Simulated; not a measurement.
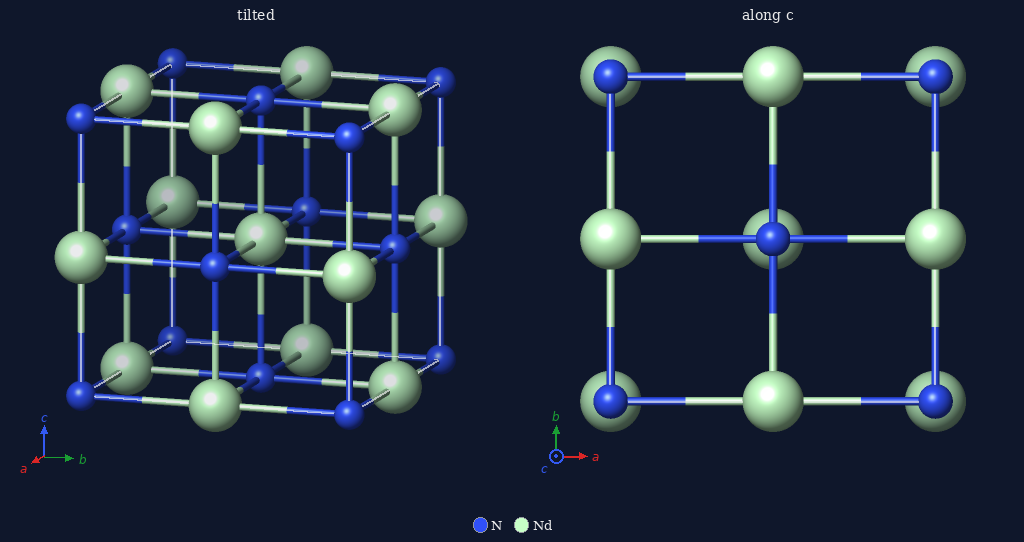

The crystal in a ball-and-stick representation, seen slightly off an axis and along the c axis. Atoms at the boundary of the conventional unit cell (the box) are drawn once for each face, edge or corner they touch.

Cell dimensions are a = 5.10 Å, b = 5.10 Å, c = 5.10 Å, α = 90.00°, β = 90.00°, γ = 90.00°.

Bonds shown: N–Nd up to 3.21 Å (cut-off distances).

Q: Formula?

A: NdN. The cell holds 4 Nd, 4 N, counting shared atoms by their share.

Q: Which Bravais lattice does it have?

A: Face-centred cubic.

Q: What space-group symmetry does the structure have?

A: Fm-3m (No. 225), with N on 4a and Nd on 4b.

Q: What is the name of this structure type?

A: Rock salt (NaCl type).

Q: To which atoms is each Nd bonded?

A: Six N in an octahedral arrangement at about 2.5 Å.

Q: What is the topology of the bonding, in broad terms?

A: The bonds build a three-dimensional framework.

The initial geometry was a structure as deposited in the Crystallography Open Database. A calculation with the program used it as input.

The run behind this (2 atoms in its input) took 2.9 s on 2 threads (processor not recorded). The program was a development build.
